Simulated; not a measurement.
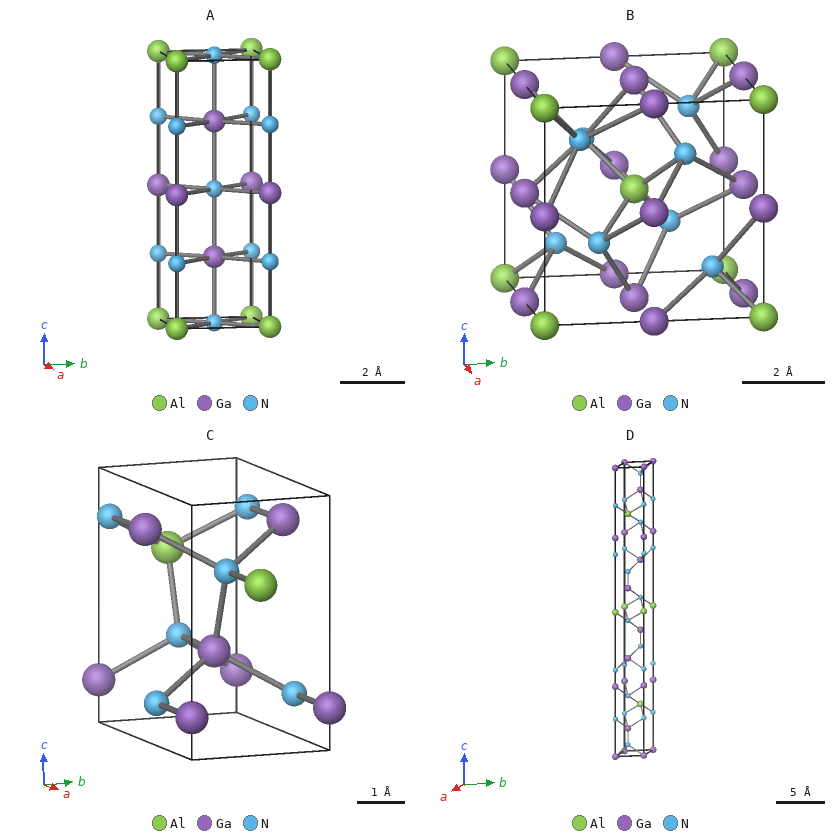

Four structures of AlGa3N4, each relaxed to rest (conventional cells in solid outline, small ones repeated, each panel with its own scale). Method: DFT PBE, scalar-relativistic, plane waves, PAW, without spin polarisation.

Question: Give the type and space group of each panel.

Answer: A: 8 atoms a cell on a primitive tetragonal lattice, P4/mmm; B: 16 atoms a cell on a body-centred cubic lattice, I-43m; C: 8 atoms a cell on a primitive monoclinic lattice, Pm; D: 24 atoms a cell on a rhombohedral (trigonal R) lattice, R-3m.

Question: Rank them by energy, lowest first.

Answer: C, then A (+419 meV/atom), D (+594 meV/atom) and B (+1117 meV/atom), energies at zero smearing.

Question: Collect the results in a table.

Answer:
| panel | structure | E − E(lowest) (meV/atom) | volume (Å³/atom) | gap (eV) |
| --- | --- | --- | --- | --- |
| C | Pm | 0 | 11.5 | 2.21 |
| A | P4/mmm | 419 | 9.4 | 0.73 |
| D | R-3m | 594 | 10.7 | metal |
| B | I-43m | 1117 | 10.2 | metal |

Some of these may be structure types tried for this composition rather than known phases, and the most stable form need not be among them. Gaps are taken on the k-mesh, the band path or extra points of each run.

Time and hardware: 4 timed runs behind this (PBE cell relaxation; inputs of 8 atoms) took 12 s to 4.5 min of wall time each, on one thread of various AMD EPYC, Arm Neoverse and Intel Xeon processors. Launch command: `dft run input.yaml --threads 1 --pin off --max-ram 2560MiB --backend cpu --events-out ev --progress --plain --runs-dir out`. The hosts were shared, and the program was a development build.
